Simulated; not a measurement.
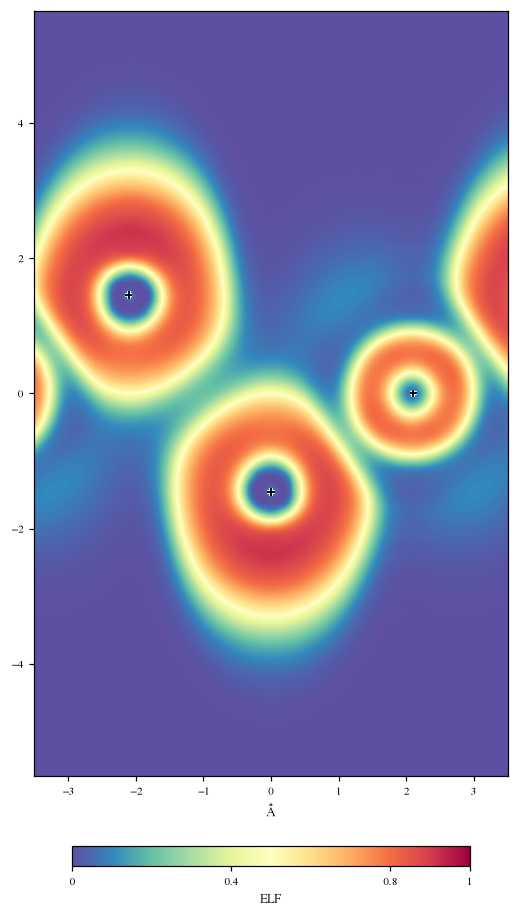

The ELF on a plane through atoms (crosses mark nuclei in the plane).

All numbers below come from DFT PBE+D3(BJ), scalar-relativistic, plane waves, PAW.

Candidates:
A. InSb (slab), a = 4.65 Å, b = 4.65 Å, c = 16.27 Å, α = 90.00°, β = 90.00°, γ = 120.00°. PAW files of the earlier set (soft_1).
B. InAs (slab), a = 4.34 Å, b = 4.34 Å, c = 18.84 Å, α = 90.00°, β = 90.00°, γ = 120.00°. A point of a scan over the structure, not its minimum; PAW files of the earlier set (soft_1).
C. ZrS$_{2}$ (slab), a = 3.65 Å, b = 3.65 Å, c = 31.84 Å, α = 90.00°, β = 90.00°, γ = 120.00°. PAW files of the earlier set (soft_1).

Question: Which candidate gave the map?

Answer: Candidate C: ZrS$_{2}$ on the (110) plane of the calculation cell, a cut from vacuum to vacuum, which holds S and Zr. Zr–S (2.56 Å): the ELF peaks at about 0.85 in the valence shell of S, 0.8 Å from its nucleus, and is about 0.40 at the midpoint.

Wall time of the runs: PBE+D3(BJ) single point (2 runs, 2 to 4 atoms), 5.5 to 18 s each; PBE+D3(BJ) cell relaxation (3 atoms), 15 s. They ran on one thread of various Intel Xeon processors. This isn't a like-for-like benchmark. The hosts were shared, and the program was a development build.
